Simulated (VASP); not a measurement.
## TaRu: geometry relaxation (part 1 of 4)

- system: TaRu (P4/mmm, 2 atoms in the cell)
- method: Kohn-Sham DFT of a periodic cell, r2SCAN, DFT+U, VASP PAW PBE potentials, minimal, no spin polarisation (VASP 6.6.1)

The structure derives from an entry of the Crystallography Open Database. It belongs to a series of runs on one base structure; here: volume scaled by 0.96.

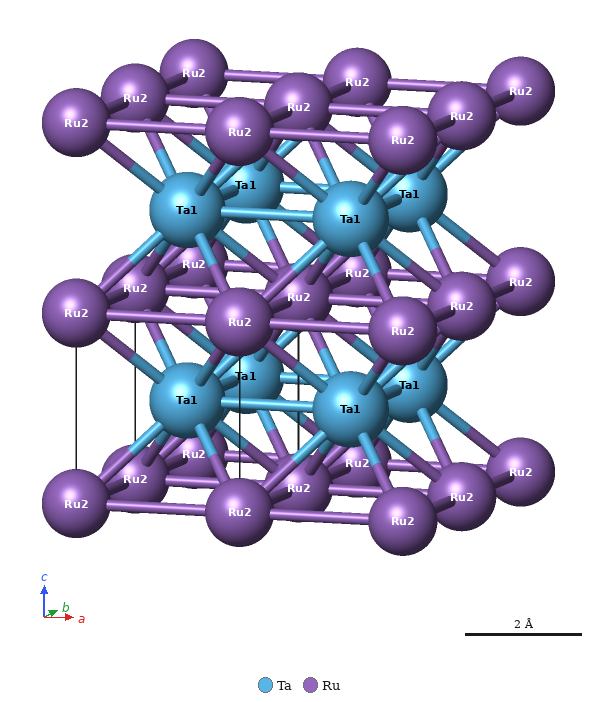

*The input geometry (ball-and-stick view of the cell of the calculation, repeated 2 × 2 × 2, seen slightly off an axis; atoms are numbered from 1 in the order of the input).*

Near neighbours in the crystal (not all of them lie inside the picture): Ta has 8 Ru at 2.71 Å and 4 Ta at 3.01 Å; Ru has 4 Ru at 3.01 Å and 8 Ta at 2.71 Å.

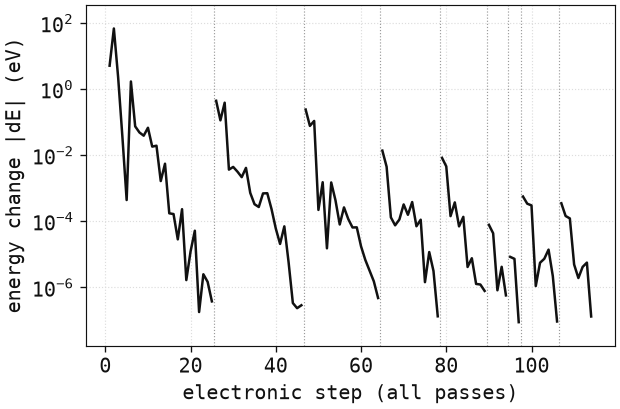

*Convergence of the self-consistent field: energy change |dE| against the electronic step. Each stretch between dotted lines is the SCF of one geometry step of a relaxation.*

The 9 ionic steps take 3 to 25 electronic steps each. The density is held fixed in the first few steps, and dE rises again when its update begins.

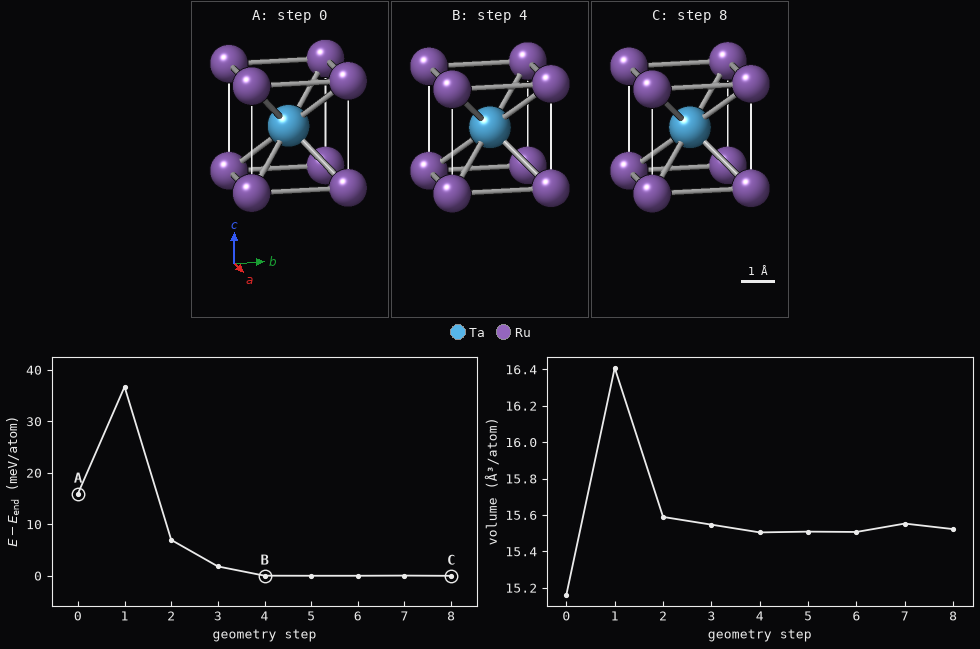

*Frames of the relaxation (ball-and-stick view of the cell of the calculation, seen slightly off an axis) above the curves, on which the letters mark them (steps are counted from 0).*

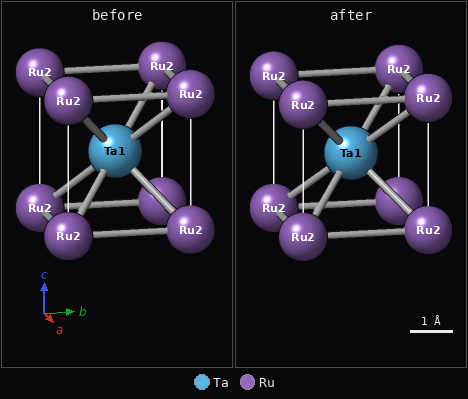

*Before (left) and after (right) the relaxation, at one scale (ball-and-stick view of the cell of the calculation, seen slightly off an axis).*

No atom moves by more than 0.005 Å relative to the cell. The drawn cell changes as follows: a = b 3.012 → 3.085 Å (+2.4 %), c 3.343 → 3.263 Å (−2.4 %); the volume changes by +2.4 %. Among the contacts that change: Ta1–Ta1 3.012 → 3.085 Å, Ru2–Ru2 3.012 → 3.085 Å, Ta1–Ru2 2.707 → 2.724 Å. The space group stays P4/mmm (No. 123). The energy falls by 16.0 meV per atom in 8 geometry steps. All forces vanish by symmetry, so only the cell relaxes. (Atoms are counted from 1 in the order of the input.)

The input that produced these results follows, with the program's output.

### INCAR
```
ALGO = Normal
EDIFF = 1E-6
EDIFFG = -0.01
ENCUT = 580
IBRION = 2
ISIF = 3
ISMEAR = 1
LASPH = T
LCHARG = F
LDAU = T
LDAUJ = 1 1
LDAUL = 2 2
LDAUPRINT = 1
LDAUTYPE = 2
LDAUU = 4.5 8
LMAXMIX = 4
LMIXTAU = T
LREAL = F
LWAVE = F
METAGGA = R2SCAN
NELM = 100
NSW = 60
PREC = Accurate
SIGMA = 0.2
```

### KPOINTS
```
k-points
0
Gamma
  9 9 8
```

### POSCAR
```
TaRu
1.0
    3.0117381852      0.0000000000      0.0000000000
    0.0000000000      3.0117381852      0.0000000000
    0.0000000000      0.0000000000      3.3431970880
Ta Ru
1 1
Direct
    0.5000000000      0.5000000000      0.5000000000
    0.0000000000      0.0000000000      0.0000000000
```

Run as:
```bash
cat potpaw_PBE.64/Ta/POTCAR potpaw_PBE.64/Ru/POTCAR > POTCAR
mpirun -np 1 vasp_std > vasp.out
```

### OSZICAR
```
N       E                     dE             d eps       ncg     rms          rms(c)
DAV:   1     0.512711061727E+01    0.51271E+01   -0.65376E+03  1548   0.126E+03
DAV:   2    -0.634097225088E+02   -0.68537E+02   -0.65749E+02  1678   0.220E+02
DAV:   3    -0.657082241648E+02   -0.22985E+01   -0.22347E+01  1910   0.403E+01
DAV:   4    -0.657445616321E+02   -0.36337E-01   -0.36189E-01  1872   0.501E+00
DAV:   5    -0.657450030832E+02   -0.44145E-03   -0.44138E-03  1900   0.488E-01    0.165E+01
DAV:   6    -0.640361088914E+02    0.17089E+01   -0.23543E+00  1728   0.110E+01    0.104E+01
DAV:   7    -0.641110174141E+02   -0.74909E-01   -0.15069E+00  1604   0.118E+01    0.246E+00
DAV:   8    -0.641599953012E+02   -0.48978E-01   -0.81087E-01  1792   0.750E+00    0.141E+00
DAV:   9    -0.641991158830E+02   -0.39121E-01   -0.33669E-01  1720   0.524E+00    0.810E-01
DAV:  10    -0.642670966544E+02   -0.67981E-01   -0.72809E-02  1744   0.258E+00    0.493E-01
DAV:  11    -0.642853511907E+02   -0.18255E-01   -0.11265E-01  1654   0.332E+00    0.795E-01
DAV:  12    -0.643048056126E+02   -0.19454E-01   -0.24602E-02  1632   0.181E+00    0.247E-01
DAV:  13    -0.643031490210E+02    0.16566E-02   -0.57547E-03  1852   0.709E-01    0.170E-01
DAV:  14    -0.643086949327E+02   -0.55459E-02   -0.77484E-03  1732   0.877E-01    0.151E-01
DAV:  15    -0.643088699624E+02   -0.17503E-03   -0.57746E-04  1706   0.264E-01    0.613E-02
DAV:  16    -0.643090362960E+02   -0.16633E-03   -0.75656E-05  1712   0.940E-02    0.564E-02
DAV:  17    -0.643090077936E+02    0.28502E-04   -0.31564E-04  1650   0.155E-01    0.297E-02
DAV:  18    -0.643092411276E+02   -0.23333E-03   -0.37303E-04  1562   0.178E-01    0.263E-02
DAV:  19    -0.643092427960E+02   -0.16683E-05   -0.70015E-06  1770   0.284E-02    0.268E-02
DAV:  20    -0.643092551677E+02   -0.12372E-04   -0.10439E-04  1624   0.728E-02    0.328E-02
DAV:  21    -0.643093072560E+02   -0.52088E-04   -0.63091E-04  1608   0.196E-01    0.113E-02
DAV:  22    -0.643093074362E+02   -0.18021E-06   -0.18383E-05  1656   0.430E-02    0.143E-02
DAV:  23    -0.643093099424E+02   -0.25062E-05   -0.37487E-06  1406   0.169E-02    0.874E-03
DAV:  24    -0.643093114206E+02   -0.14782E-05   -0.54228E-06  1486   0.215E-02    0.223E-03
DAV:  25    -0.643093117990E+02   -0.37840E-06   -0.34621E-06  1358   0.158E-02
   1 F= -.64309312E+02 E0= -.64309041E+02  d E =-.643093E+02
       N       E                     dE             d eps       ncg     rms          rms(c)
DAV:   1    -0.647547934659E+02   -0.44548E+00   -0.12437E+01  1500   0.378E+01    0.765E+00
DAV:   2    -0.646407915137E+02    0.11400E+00   -0.88173E+00  1752   0.265E+01    0.532E+00
DAV:   3    -0.642513848282E+02    0.38941E+00   -0.22658E+00  1720   0.134E+01    0.157E+00
DAV:   4    -0.642550592325E+02   -0.36744E-02   -0.91846E-02  1702   0.248E+00    0.347E-01
DAV:   5    -0.642594947759E+02   -0.44355E-02   -0.97865E-03  1984   0.880E-01    0.249E-01
DAV:   6    -0.642626865155E+02   -0.31917E-02   -0.56196E-03  1596   0.775E-01    0.201E-01
DAV:   7    -0.642605116654E+02    0.21749E-02   -0.70866E-03  1548   0.774E-01    0.142E-01
DAV:   8    -0.642646623215E+02   -0.41507E-02   -0.42465E-03  1788   0.609E-01    0.860E-02
DAV:   9    -0.642653901037E+02   -0.72778E-03   -0.12809E-03  1786   0.310E-01    0.969E-02
DAV:  10    -0.642657205697E+02   -0.33047E-03   -0.30136E-04  1740   0.147E-01    0.843E-02
DAV:  11    -0.642659924212E+02   -0.27185E-03   -0.16263E-03  1604   0.309E-01    0.920E-02
DAV:  12    -0.642666930060E+02   -0.70058E-03   -0.19277E-03  1704   0.395E-01    0.464E-02
DAV:  13    -0.642674025096E+02   -0.70950E-03   -0.97726E-03  1624   0.697E-01    0.357E-02
DAV:  14    -0.642676364222E+02   -0.23391E-03   -0.29543E-03  1728   0.397E-01    0.303E-02
DAV:  15    -0.642676967702E+02   -0.60348E-04   -0.34946E-04  1612   0.178E-01    0.199E-02
DAV:  16    -0.642676760128E+02    0.20757E-04   -0.46674E-03  1614   0.481E-01    0.266E-02
DAV:  17    -0.642677465814E+02   -0.70569E-04   -0.11241E-03  1598   0.252E-01    0.546E-03
DAV:  18    -0.642677523631E+02   -0.57817E-05   -0.19816E-05  1738   0.506E-02    0.190E-03
DAV:  19    -0.642677526999E+02   -0.33686E-06   -0.10462E-05  1488   0.238E-02    0.228E-03
DAV:  20    -0.642677529359E+02   -0.23591E-06   -0.22141E-05  1534   0.343E-02    0.147E-03
DAV:  21    -0.642677532247E+02   -0.28884E-06   -0.60336E-06  1380   0.177E-02
   2 F= -.64267753E+02 E0= -.64269054E+02  d E =0.415586E-01
       N       E                     dE             d eps       ncg     rms          rms(c)
DAV:   1    -0.645096056066E+02   -0.24185E+00   -0.50591E+00  1500   0.245E+01    0.543E+00
DAV:   2    -0.644323025102E+02    0.77303E-01   -0.27926E+00  1586   0.154E+01    0.297E+00
DAV:   3    -0.643229698185E+02    0.10933E+00   -0.65924E-01  1586   0.764E+00    0.790E-01
DAV:   4    -0.643231915992E+02   -0.22178E-03   -0.36285E-02  1690   0.154E+00    0.122E-01
DAV:   5    -0.643247192269E+02   -0.15276E-02   -0.17171E-03  1994   0.387E-01    0.117E-01
DAV:   6    -0.643247039562E+02    0.15271E-04   -0.24549E-03  1550   0.495E-01    0.943E-02
DAV:   7    -0.643262066480E+02   -0.15027E-02   -0.22407E-03  1564   0.422E-01    0.761E-02
DAV:   8    -0.643266418596E+02   -0.43521E-03   -0.15909E-03  1730   0.375E-01    0.617E-02
DAV:   9    -0.643267222507E+02   -0.80391E-04   -0.59003E-04  1750   0.202E-01    0.594E-02
DAV:  10    -0.643269867938E+02   -0.26454E-03   -0.82534E-04  1630   0.255E-01    0.233E-02
DAV:  11    -0.643271043378E+02   -0.11754E-03   -0.73154E-04  1640   0.221E-01    0.301E-02
DAV:  12    -0.643271696183E+02   -0.65281E-04   -0.36206E-04  1646   0.167E-01    0.147E-02
DAV:  13    -0.643272354812E+02   -0.65863E-04   -0.89539E-04  1654   0.214E-01    0.104E-02
DAV:  14    -0.643272530386E+02   -0.17557E-04   -0.19786E-04  1614   0.108E-01    0.625E-03
DAV:  15    -0.643272598519E+02   -0.68133E-05   -0.67370E-05  1692   0.657E-02    0.420E-03
DAV:  16    -0.643272630797E+02   -0.32278E-05   -0.68912E-05  1634   0.646E-02    0.215E-03
DAV:  17    -0.643272646095E+02   -0.15297E-05   -0.17643E-06  1066   0.155E-02    0.197E-03
DAV:  18    -0.643272650882E+02   -0.47870E-06   -0.64590E-07   790   0.774E-03
   3 F= -.64327265E+02 E0= -.64327045E+02  d E =-.179533E-01
       N       E                     dE             d eps       ncg     rms          rms(c)
DAV:   1    -0.643410833773E+02   -0.13819E-01   -0.82636E-01  1500   0.853E+00    0.555E-01
DAV:   2    -0.643365916702E+02    0.44917E-02   -0.30373E-02  2024   0.156E+00    0.359E-01
DAV:   3    -0.643364598147E+02    0.13186E-03   -0.79713E-03  1732   0.840E-01    0.190E-01
DAV:   4    -0.643363839528E+02    0.75862E-04   -0.23651E-03  1804   0.449E-01    0.508E-02
DAV:   5    -0.643364979070E+02   -0.11395E-03   -0.11898E-03  1868   0.279E-01    0.437E-02
DAV:   6    -0.643368230292E+02   -0.32512E-03   -0.22828E-04  1608   0.157E-01    0.372E-02
DAV:   7    -0.643369807943E+02   -0.15777E-03   -0.34038E-04  1782   0.139E-01    0.341E-02
DAV:   8    -0.643373642056E+02   -0.38341E-03   -0.27298E-03  1620   0.381E-01    0.227E-02
DAV:   9    -0.643374351891E+02   -0.70983E-04   -0.56188E-04  1686   0.195E-01    0.185E-02
DAV:  10    -0.643375474598E+02   -0.11227E-03   -0.71399E-04  1666   0.185E-01    0.690E-03
DAV:  11    -0.643375489041E+02   -0.14443E-05   -0.22882E-05  1702   0.473E-02    0.752E-03
DAV:  12    -0.643375606758E+02   -0.11772E-04   -0.41895E-05  1688   0.457E-02    0.380E-03
DAV:  13    -0.643375638199E+02   -0.31441E-05   -0.36576E-05  1624   0.427E-02    0.299E-03
DAV:  14    -0.643375639537E+02   -0.13377E-06   -0.42154E-06  1428   0.206E-02
   4 F= -.64337564E+02 E0= -.64338680E+02  d E =-.102989E-01
       N       E                     dE             d eps       ncg     rms          rms(c)
DAV:   1    -0.643459179896E+02   -0.83542E-02   -0.70157E-01  1500   0.789E+00    0.534E-01
DAV:   2    -0.643413132208E+02    0.46048E-02   -0.20909E-02  2028   0.132E+00    0.293E-01
DAV:   3    -0.643414572154E+02   -0.14399E-03   -0.56530E-03  1748   0.714E-01    0.194E-01
DAV:   4    -0.643410831837E+02    0.37403E-03   -0.20040E-03  1730   0.420E-01    0.407E-02
DAV:   5    -0.643410128049E+02    0.70379E-04   -0.37215E-04  2106   0.184E-01    0.212E-02
DAV:   6    -0.643411494315E+02   -0.13663E-03   -0.96259E-05  1594   0.102E-01    0.140E-02
DAV:   7    -0.643411535941E+02   -0.41626E-05   -0.26376E-05  1906   0.447E-02    0.693E-03
DAV:   8    -0.643411612550E+02   -0.76610E-05   -0.20616E-05  1872   0.430E-02    0.517E-03
DAV:   9    -0.643411625325E+02   -0.12775E-05   -0.22854E-06  1160   0.157E-02    0.286E-03
DAV:  10    -0.643411637594E+02   -0.12268E-05   -0.82182E-06  1522   0.204E-02    0.195E-03
DAV:  11    -0.643411645445E+02   -0.78512E-06   -0.75643E-07   782   0.818E-03
   5 F= -.64341165E+02 E0= -.64343045E+02  d E =-.138995E-01
       N       E                     dE             d eps       ncg     rms          rms(c)
DAV:   1    -0.643412423459E+02   -0.78586E-04   -0.64183E-03  1502   0.789E-01    0.525E-02
DAV:   2    -0.643411988458E+02    0.43500E-04   -0.20187E-04  2014   0.131E-01    0.286E-02
DAV:   3    -0.643411980252E+02    0.82055E-06   -0.52905E-05  1744   0.691E-02    0.188E-02
DAV:   4    -0.643411938116E+02    0.42136E-05   -0.18512E-05  1712   0.400E-02    0.393E-03
DAV:   5    -0.643411932374E+02    0.57425E-06   -0.27089E-06  1526   0.165E-02
   6 F= -.64341193E+02 E0= -.64343037E+02  d E =-.139281E-01
       N       E                     dE             d eps       ncg     rms          rms(c)
DAV:   1    -0.643412022297E+02   -0.84181E-05   -0.11622E-03  1502   0.337E-01    0.215E-02
DAV:   2    -0.643411948979E+02    0.73319E-05   -0.34585E-05  2016   0.543E-02    0.120E-02
DAV:   3    -0.643411948089E+02    0.88921E-07   -0.89788E-06  1686   0.283E-02
   7 F= -.64341195E+02 E0= -.64343056E+02  d E =-.139297E-01
       N       E                     dE             d eps       ncg     rms          rms(c)
DAV:   1    -0.643417586330E+02   -0.56374E-03   -0.18873E-02  1500   0.149E+00    0.310E-01
DAV:   2    -0.643414164489E+02    0.34218E-03   -0.90242E-03  1584   0.885E-01    0.160E-01
DAV:   3    -0.643411128863E+02    0.30356E-03   -0.18427E-03  1596   0.411E-01    0.505E-02
DAV:   4    -0.643411117850E+02    0.11013E-05   -0.12256E-04  1702   0.863E-02    0.914E-03
DAV:   5    -0.643411173652E+02   -0.55803E-05   -0.47903E-06  1720   0.210E-02    0.865E-03
DAV:   6    -0.643411100018E+02    0.73635E-05   -0.15505E-05  1524   0.424E-02    0.643E-03
DAV:   7    -0.643411239383E+02   -0.13937E-04   -0.15741E-05  1550   0.385E-02    0.351E-03
DAV:   8    -0.643411261437E+02   -0.22054E-05   -0.49998E-06  1462   0.221E-02    0.331E-03
DAV:   9    -0.643411262370E+02   -0.93279E-07   -0.14359E-06   760   0.108E-02
   8 F= -.64341126E+02 E0= -.64343042E+02  d E =0.685720E-04
       N       E                     dE             d eps       ncg     rms          rms(c)
DAV:   1    -0.643414791506E+02   -0.35301E-03   -0.81025E-03  1500   0.973E-01    0.205E-01
DAV:   2    -0.643413338897E+02    0.14526E-03   -0.38250E-03  1584   0.576E-01    0.103E-01
DAV:   3    -0.643412114140E+02    0.12248E-03   -0.77084E-04  1596   0.266E-01    0.332E-02
DAV:   4    -0.643412163630E+02   -0.49490E-05   -0.52153E-05  1700   0.563E-02    0.574E-03
DAV:   5    -0.643412182891E+02   -0.19260E-05   -0.17717E-06  1136   0.135E-02    0.549E-03
DAV:   6    -0.643412141043E+02    0.41848E-05   -0.66827E-06  1522   0.274E-02    0.396E-03
DAV:   7    -0.643412197459E+02   -0.56416E-05   -0.59483E-06  1522   0.236E-02    0.210E-03
DAV:   8    -0.643412198781E+02   -0.13219E-06   -0.16403E-06   758   0.134E-02
   9 F= -.64341220E+02 E0= -.64343103E+02  d E =-.250692E-04
```

### Parts of OUTCAR
```
EDIFF = 1E-6
   EDIFFG = -0.01
   ENCUT = 580
   IBRION = 2
   ISIF = 3
   ISMEAR = 1
   LASPH = T
   LREAL = F
   METAGGA = R2SCAN
   NELM = 100
   NSW = 60
   PREC = Accurate

 ion  position               nearest neighbor table
   1  0.500  0.500  0.500-   2 2.71   2 2.71   2 2.71   2 2.71   2 2.71   2 2.71   2 2.71   2 2.71

   2  0.000  0.000  0.000-   1 2.71   1 2.71   1 2.71   1 2.71   1 2.71   1 2.71   1 2.71   1 2.71

  LATTYP: Found a simple tetragonal cell.
 ALAT       =     3.0117381852
 C/A-ratio  =     1.1100556829

  Lattice vectors:

 A1 = (   3.0117381852,   0.0000000000,   0.0000000000)
 A2 = (   0.0000000000,   3.0117381852,   0.0000000000)
 A3 = (   0.0000000000,   0.0000000000,   3.3431970880)

Analysis of symmetry for initial positions (statically):
=====================================================================
 Subroutine PRICEL returns:
 Original cell was already a primitive cell.

 Routine SETGRP: Setting up the symmetry group for a
 simple tetragonal supercell.

 Subroutine GETGRP returns: Found 16 space group operations
 (whereof 16 operations were pure point group operations)
 out of a pool of 16 trial point group operations.

The static configuration has the point symmetry D_4h.

Analysis of symmetry for dynamics (positions and initial velocities):
=====================================================================
 Subroutine PRICEL returns:
 Original cell was already a primitive cell.

 Routine SETGRP: Setting up the symmetry group for a
 simple tetragonal supercell.

 Subroutine GETGRP returns: Found 16 space group operations
 (whereof 16 operations were pure point group operations)
 out of a pool of 16 trial point group operations.

The dynamic configuration has the point symmetry D_4h.

 Subroutine INISYM returns: Found 16 space group operations
 (whereof 16 operations are pure point group operations),
 and found     1 'primitive' translations

----------------------------------------------------------------------------------------

                                     Primitive cell

  volume of cell :      30.3247

  direct lattice vectors                    reciprocal lattice vectors
     3.011738185  0.000000000  0.000000000     0.332034174  0.000000000  0.000000000
     0.000000000  3.011738185  0.000000000     0.000000000  0.332034174  0.000000000
     0.000000000  0.000000000  3.343197088     0.000000000  0.000000000  0.299114881

  length of vectors
     3.011738185  3.011738185  3.343197088     0.332034174  0.332034174  0.299114881

  position of ions in fractional coordinates (direct lattice)
     0.500000000  0.500000000  0.500000000
     0.000000000  0.000000000  0.000000000

  ion indices of the primitive-cell ions
   primitive index   ion index
                 1           1
                 2           2

----------------------------------------------------------------------------------------

 KPOINTS: k-points

Automatic generation of k-mesh.
 Grid dimensions read from file:
 generate k-points for:    9    9    8

 Generating k-lattice:
```
